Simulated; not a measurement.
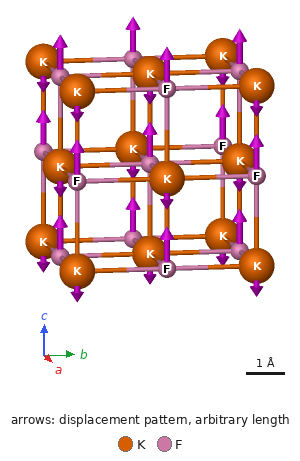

One vibrational mode of a crystal of KF relaxed at 9 GPa at the zone centre. The purple arrows give the relative displacements of the atoms. A ball-and-stick model of the conventional cell (4 times the calculation's cell), seen slightly off an axis. Lengths and directions refer to the drawn axes.

These are results of an electronic-structure code, DFT LDA, scalar-relativistic, plane waves, PAW, not measurements.

The input:
```yaml
crystal:
  lattice:
    - [0.0, 2.4604304205, 2.4604304205]
    - [2.4604304205, 0.0, 2.4604304205]
    - [2.4604304205, 2.4604304205, 0.0]
  atoms:
    - { symbol: K, position: [0.0, 0.0, 0.0] }
    - { symbol: F, position: [0.5, 0.5, 0.5] }
basis:
  ecutwfc: 420
kpoints:
  mp_grid: { grid: [8, 8, 8] }
hamiltonian:
  xc: lda
scf:
  occupations: { method: fixed }
output:
  eigenvalues: true
phonons:
  method: dfpt
  dielectric: true
  rigid_motions: translations
  eigenvectors: true
```

Launched with:
```bash
dft run input.yaml --threads 1 --pin off --max-ram 1228MiB --backend cpu --events-out ev --progress --plain --runs-dir out
```

Frequencies are those without the non-analytic (LO–TO) term.

Question: What mode is this, and where does it lie in the spectrum?

Answer: This is the T₁u mode (triply degenerate; one member of the set is drawn) at 288 cm⁻¹, the only optical level, infrared-active by symmetry. The F sublattice moves against the K sublattice, along c; it stretches short F–K bonds (2.46 Å); the kinetic energy is shared as F 67 %, K 33 %. Its infrared intensity is 7.5 (D/Å)²/amu for the set. The value is the transverse one; the longitudinal partner lies at 405 cm⁻¹.

Timing: the LDA phonon run behind this needed 16 s of wall time on one thread of Arm Neoverse N1, with a peak memory of 0.39 GiB. The host was shared, so the time is rough. The program was a development build.
